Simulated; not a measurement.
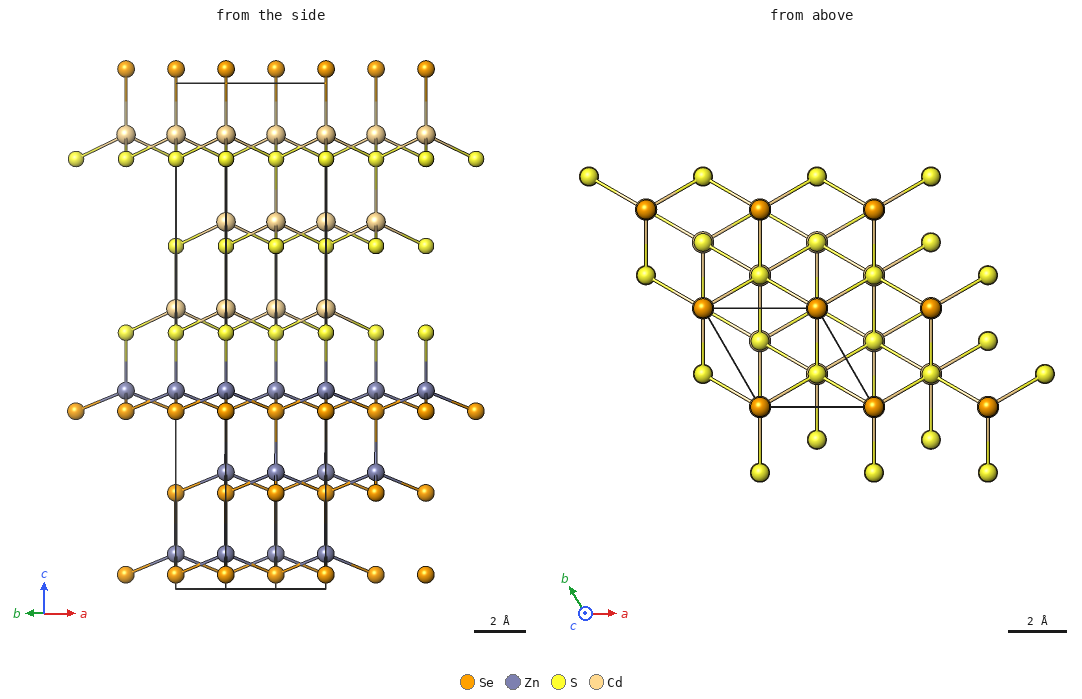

A ball-and-stick picture of a periodic stack of two materials, seen from the side and from above; the box is the simulation cell in a reduced setting, and 2×2 cells are drawn in the plane (a layer on the cell's face shows at both ends).

**Give the two components and their Miller indices.**

ZnSe (1 1 1) (F-43m, 6 atoms) and CdS (1 1 1) (F-43m, 6 atoms).

**Give the in-plane cell and the period of the stack.**

The in-plane vectors are 3.98 and 3.98 Å long, those of ZnSe, to which CdS is strained; the stack repeats after 20.1 Å.

The atoms and the stacking vector were relaxed with the program, DFT PBEsol, scalar-relativistic, plane waves, PAW, the in-plane cell held. The two parents, named as they started, are listed structures, not always the stable forms, and thin layers can change their stacking on relaxation.

The PBEsol cell relaxation behind this (12 atoms in its input) took 2.4 min of wall time on 2 threads of Intel Xeon 6975P-C (Granite Rapids), with a peak memory of 1 GiB. The host was shared, and the program was a development build.
